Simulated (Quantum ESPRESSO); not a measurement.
Input file:

```
&CONTROL
  calculation = 'scf'
  prefix = 'pwscf'
  outdir = './tmp'
  pseudo_dir = './pseudo'
  tprnfor = .true.
  tstress = .true.
  disk_io = 'low'
/
&SYSTEM
  ibrav = 0
  nat = 2
  ntyp = 1
  ecutwfc = 55
  ecutrho = 440
  nbnd = 22
  occupations = 'smearing'
  smearing = 'fd'
  degauss = 0.00367493
/
&ELECTRONS
  conv_thr = 4d-10
  electron_maxstep = 120
  mixing_beta = 0.5
/
ATOMIC_SPECIES
Bi   208.9804 Bi_pbe_v1.uspp.F.UPF
CELL_PARAMETERS angstrom
   3.4885980000   -3.1325780000    0.0000000000
   3.4885980000    3.1325780000    0.0000000000
  -1.2602350000    0.0000000000    3.1135500000
ATOMIC_POSITIONS crystal
Bi     0.7530610000    0.7530610000    0.8573820000
Bi     0.2469390000    0.2469390000    0.1426180000
K_POINTS automatic
6 6 9 0 0 0
```

Command:

```sh
OMP_NUM_THREADS=2 pw.x -in pw.in > pw.out
OMP_NUM_THREADS=2 pp.x -in pp_density.in > pp_density.out
OMP_NUM_THREADS=2 pp.x -in pp_potential.in > pp_potential.out
```

Below, planes, directions and counts refer to the conventional cell (a = 6.98 Å, b = 6.27 Å, c = 3.36 Å, α = 90.00°, β = 112.04°, γ = 90.00°).

Space group C2/m; a cell that goes back to a database of computed crystals (as listed there, or changed since), not necessarily the ambient phase.

These are results of Kohn-Sham DFT of a periodic cell, PBE, SSSP 1.3 efficiency PBE (Quantum ESPRESSO 7.5), not measurements.

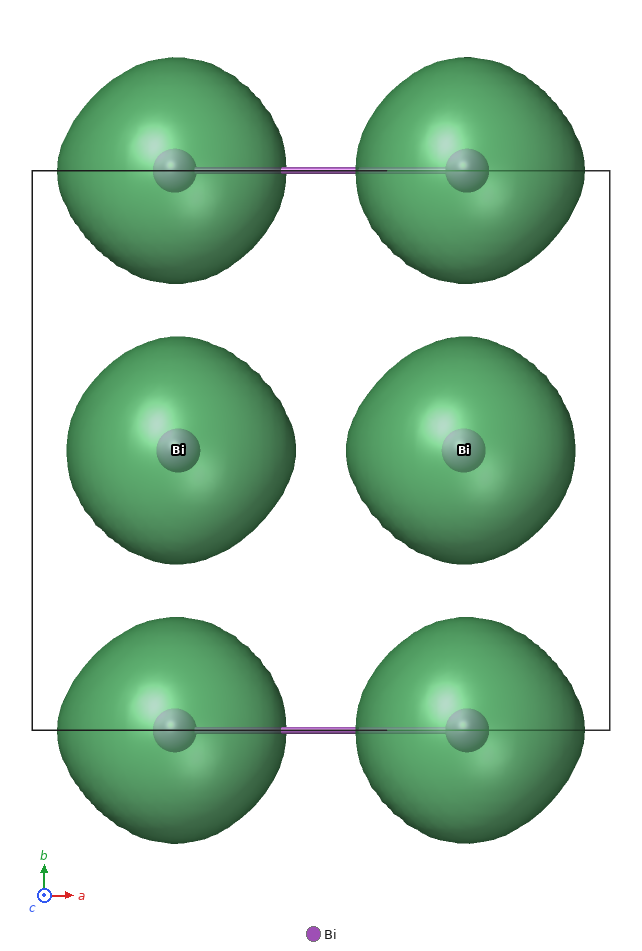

Bi. Isosurface of the valence charge density (pseudo) at 0.3 e/Å³ (green), seen along the c axis. Sticks mark near contacts.

In a pseudopotential calculation such maps are meaningful between the atoms, not at the nuclei.

### How is the density connected at this value?

At this value the density breaks into separate islands; it holds about 80 % of the electrons treated as valence. It bridges none of the near contacts. It is pinched off along the shortest Bi–Bi (3.21 Å), Bi–Bi (3.28 Å), Bi–Bi (3.36 Å) and Bi–Bi (3.45 Å) contacts. On the grid the lowest density along these lines, outside the cores, is 0.23 e/Å³ (Bi–Bi, 3.21 Å), 0.2 e/Å³ (Bi–Bi, 3.28 Å), 0.18 e/Å³ (Bi–Bi, 3.36 Å) and 0.15 e/Å³ (Bi–Bi, 3.45 Å).

Run time: the PBE single point behind this (2 atoms in its input) took 3.8 min of wall time on 2 threads of Arm Neoverse V1. The host was shared with other jobs, which can slow a run.
